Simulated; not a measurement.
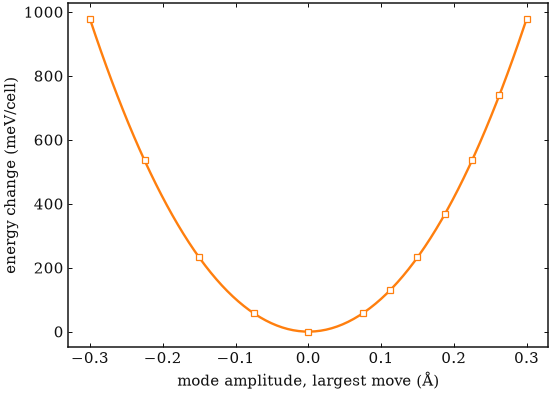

The plot gives the computed energy change against mode amplitude for SiMo₃, space group Pm-3n (No. 223).

Structure:
```yaml
crystal:
  lattice:
    - [4.90645, 0.00000, 0.00000]
    - [0.00000, 4.90645, 0.00000]
    - [0.00000, 0.00000, 4.90645]
  atoms:
    - { symbol: Si, position: [0.00000, 0.00000, 0.00000] }
    - { symbol: Si, position: [0.50000, 0.50000, 0.50000] }
    - { symbol: Mo, position: [0.25000, 0.00000, 0.50000] }
    - { symbol: Mo, position: [0.50000, 0.75000, 0.00000] }
    - { symbol: Mo, position: [0.75000, 0.00000, 0.50000] }
    - { symbol: Mo, position: [0.50000, 0.25000, 0.00000] }
    - { symbol: Mo, position: [0.00000, 0.50000, 0.75000] }
    - { symbol: Mo, position: [0.00000, 0.50000, 0.25000] }
```

Displacement pattern for amplitude 1 (x, y, z for each atom, in the order of the cell):
| atom | x | y | z |
| --- | --- | --- | --- |
| Si1 | 0.00 | −0.31 | 0.00 |
| Si2 | 0.00 | −0.31 | 0.00 |
| Mo3 | 0.00 | −0.45 | 0.00 |
| Mo4 | 0.00 | 1.00 | 0.00 |
| Mo5 | 0.00 | −0.45 | 0.00 |
| Mo6 | 0.00 | 1.00 | 0.00 |
| Mo7 | 0.00 | −0.45 | 0.00 |
| Mo8 | 0.00 | −0.45 | 0.00 |

Computed with an electronic-structure code: a normal mode of the cell frozen into a crystal at growing amplitude, by plane-wave density functional theory with PAW datasets, free energies less that of the undisturbed cell, pressure positive in compression; scalar-relativistic. Level: PBE, no spin polarisation.

- wave cutoff: 420 eV
- k mesh: 8×8×8
- occupations: Gaussian
- smearing width: 0.15 eV
- k shift: (0, 0, 0) (mesh steps)
- start: relaxed

The points at mode amplitude −0.225, −0.075, 0.15 and 0.3 follow from computed ones by symmetry.

From this curve and the settings, what does the calculation give for the force along the mode and pressure at the same points?

The force along the mode falls from 6.8 eV/Å at mode amplitude −0.3000 Å to −6.8 eV/Å at 0.3000 Å, and changes sign near 0.000 Å. The pressure goes from 3.159 GPa at mode amplitude −0.3000 Å to 3.159 GPa at 0.3000 Å, not monotonically, with a low of 0.024 GPa at 0.0000 Å.

```tsv
mode amplitude, largest move (Å)	force along the mode (eV/Å)	pressure (GPa)
-0.3000	6.8	3.159
-0.2250	5.0	1.841
-0.1500	3.2	0.850
-0.0750	1.5	0.236
0.0000	0.0	0.024
0.0750	-1.5	0.236
0.1125	-2.3	0.495
0.1500	-3.2	0.850
0.1875	-4.0	1.301
0.2250	-5.0	1.841
0.2625	-5.9	2.463
0.3000	-6.8	3.159
```

Run times: 8 of the runs behind this (PBE single point; inputs of 8 atoms) took 17 to 71 s of wall time each (median 53 s), on 2 threads of AMD EPYC (Zen 3) or AMD EPYC 7571. Launch command: `dft run input.yaml --threads 2 --pin off --max-ram 5120MiB --backend cpu --events-out ev --progress --plain --runs-dir out`. The hosts were shared with other jobs. The program was a development build.
